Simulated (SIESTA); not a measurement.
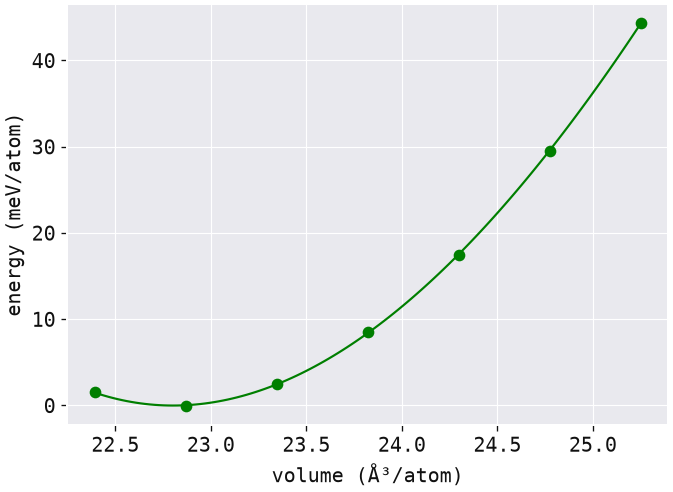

Plotted: energy against volume for InAs, space group Fm-3m (No. 225).

The given structure:
```xyz
2
Lattice="0.0000 2.8773 2.8773 2.8773 0.0000 2.8773 2.8773 2.8773 0.0000" Properties=species:S:1:pos:R:3 pbc="T T T"
In    2.8773    2.8773    2.8773
As    0.0000    0.0000    0.0000
```

Method: DFT in numerical atomic orbitals with pseudopotentials, no spin polarisation; energies at scaled volumes of the given cell, shape and fractions fixed, counted from the fit's minimum, third-order Birch-Murnaghan fit (SIESTA 5.4.2). Level: PBEsol.

k mesh 8×8×8; occupations Fermi–Dirac; smearing width 0.05 eV; potentials PseudoDojo 0.4 standard, converted to PSML, two zetas on semicore shells; program settings basis DZP, mesh cutoff 500 Ry.

From this curve and the settings, what does the calculation give for the pressure at the same points?

The pressure falls from 1.26 GPa at volume 22.39 Å³/atom to −5.39 GPa at 25.25 Å³/atom, and changes sign near 22.81 Å³/atom.

| volume (Å³/atom) | pressure (GPa) |
| --- | --- |
| 22.39 | 1.26 |
| 22.87 | −0.17 |
| 23.34 | −1.48 |
| 23.82 | −2.53 |
| 24.30 | −3.52 |
| 24.77 | −4.53 |
| 25.25 | −5.39 |

Caveats: mulliken charges of long orbitals.

Run time: the PBEsol equation of state behind this (2 atoms in its input) took 7 min on one thread of Arm Neoverse V1. The host was shared with other jobs, which can slow a run.
